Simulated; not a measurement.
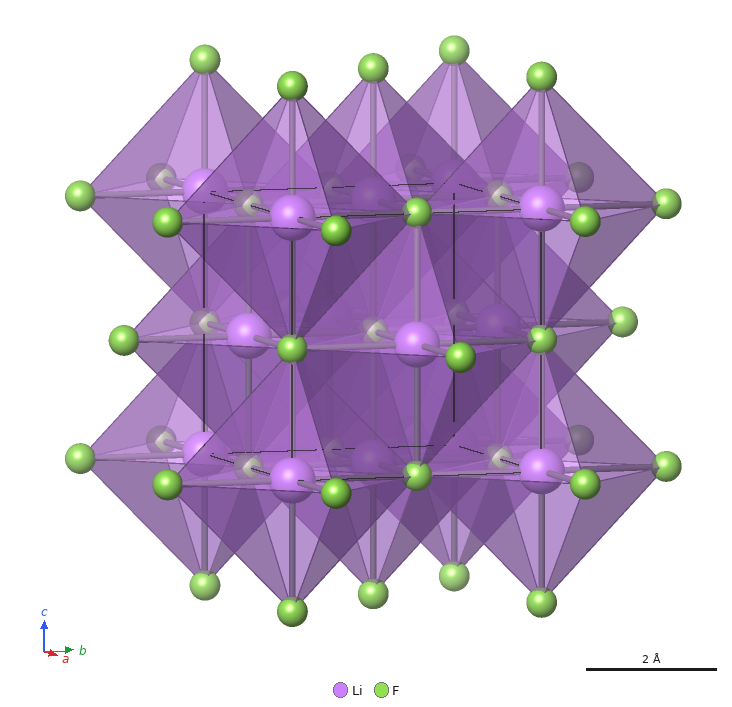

The crystal in a polyhedral representation, seen slightly off an axis. Atoms at the boundary of the conventional unit cell (the box) are drawn once for each face, edge or corner they touch. Some neighbours outside the box are added. Cell: a = 4.07 Å, b = 4.07 Å, c = 4.07 Å, α = 90.00°, β = 90.00°, γ = 90.00°.

Starting structure: a structure as deposited in the Crystallography Open Database. Earlier steps of the study may have refined or changed the cell and positions. It was run through an electronic-structure code as a DFT input.

**Describe the crystal.**

Chemical formula LiF. Space group Fm-3m (No. 225), lattice face-centred cubic. The arrangement is known as rock salt (NaCl type). Counting shared atoms by their share gives 4 Li, 4 F, or 8 atoms. The polyhedra are LiF6 octahedra; they share corners and edges. The Li atoms are each bonded to six F in an octahedral arrangement at about 2.0 Å. The F atoms are each bonded to six Li in an octahedral arrangement at about 2.0 Å.

Calculation details: DFT PBE, scalar-relativistic, plane waves, PAW; plane-wave cutoff 420 eV, k-points about 0.27 Å⁻¹ apart, Gaussian smearing of 0.02 eV, no spin polarisation.

**What is the band gap, if any?**

An insulator at this level, with a gap of 8.84 eV, direct.

**Predict the Bader charges.**

Li +0.90 e; F -0.90 e.

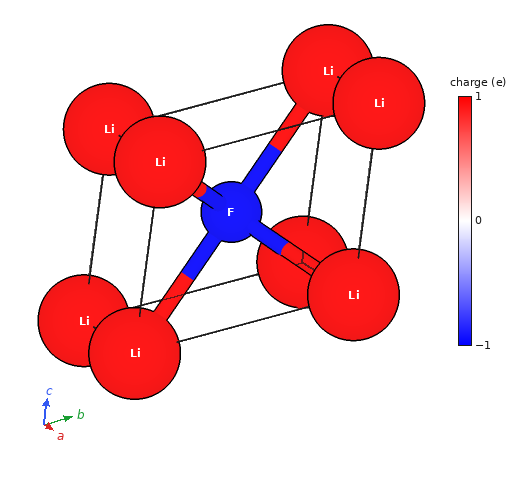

The atoms coloured by those charges. The run's cell of 2 atoms is drawn, so axes and origin can differ from the first picture.

**Does this geometry sit at a stationary point of the energy?**

Yes. All forces vanish to within 0.01 eV/Å. The pressure is 0.0 GPa, close to zero.

Cost: a run of the PBE single point behind this (2 atoms in its input) took 8.9 s (wall time) on one thread of Arm Neoverse V1. Launch command: `dft run input.yaml --threads 1 --pin off --max-ram 2560MiB --backend cpu --events-out ev --progress --plain --runs-dir out`. The host was shared, so the time is rough. The program was a development build.
